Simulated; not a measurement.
The calculation's input:

```
crystal:
  lattice:
    - [0.0, 4.1175163063, 4.2628978354]
    - [2.3895119538, 0.0, 4.2628978354]
    - [2.3895119538, 4.1175163063, 0.0]
  atoms:
    - { symbol: Ti, position: [0.75, 0.75, 0.75] }
    - { symbol: Ti, position: [0.5, 0.5, 0.5] }
    - { symbol: Si, position: [0.41256561, 0.08743439, 0.41256561] }
    - { symbol: Si, position: [0.08743439, 0.41256561, 0.08743439] }
    - { symbol: Si, position: [0.16256561, 0.83743439, 0.16256561] }
    - { symbol: Si, position: [0.83743439, 0.16256561, 0.83743439] }
hamiltonian:
  xc: r2scan
  pseudopotentials: { kind: paw }
kpoints:
  mp_grid: { grid: [5, 5, 5] }
scf:
  occupations: { method: fermi_dirac, width: 0.05 }
output:
  forces: true
  stress: true
  eigenvalues: true
  write_density: true
  write_potential: true
  elf: true
  volumetric_format: npy
relax:
  f_tol: 0.01
  max_steps: 40
  cell: { stress_tol: 0.05 }
```

Run with:

```sh
dft run input.yaml --threads 2 --pin off --max-ram 5632MiB --backend cpu --events-out ev --progress --plain --runs-dir out
```

Below, planes, directions and counts refer to the conventional cell (a = 4.76 Å, b = 8.22 Å, c = 8.56 Å, α = 90.00°, β = 90.00°, γ = 90.00°).

The fields are those of the run's last geometry, not of the input's.

Space group Fddd; a structure from a database of computed crystals, not necessarily the ambient phase.

All numbers below come from Kohn-Sham DFT of a periodic cell, r2SCAN, built-in PAW.

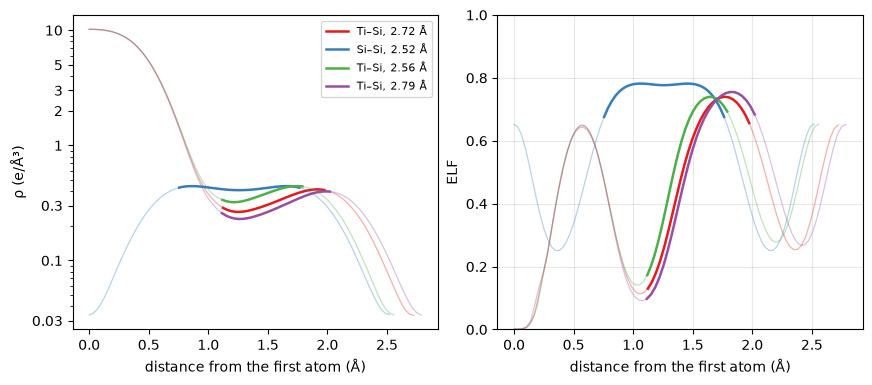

TiSi₂. Valence pseudo-density and ELF along straight lines between neighbouring atoms. Thin, pale parts lie inside the atomic spheres.

Core electrons are frozen (PAW), and the valence fields are smoothed inside the atomic spheres.

**Compare the contacts.**

Ti–Si (2.72 Å): ρ at the midpoint is about 0.27 e/Å³; the ELF peaks at about 0.75 in the valence shell of Si, 1.0 Å from its nucleus, and is about 0.40 at the midpoint.
Si–Si (2.52 Å): the density is about 0.41 e/Å³ at the midpoint; the ELF peaks at about 0.80 between the atoms.
Ti–Si (2.56 Å): ρ is about 0.33 e/Å³ halfway; the ELF peaks at about 0.75 in the valence shell of Si, 0.9 Å from its nucleus, and is about 0.40 at the midpoint.
Ti–Si (2.79 Å): the density is about 0.24 e/Å³ at the midpoint; the ELF peaks at about 0.75 in the valence shell of Si, 1.0 Å from its nucleus, and is about 0.40 at the midpoint.

Run time: the r2SCAN cell relaxation behind this (6 atoms in its input) took 40 s of wall time on 2 threads of Arm Neoverse V2, with a peak memory of 0.67 GiB. The host was shared, so the time is rough. The program was a development build.
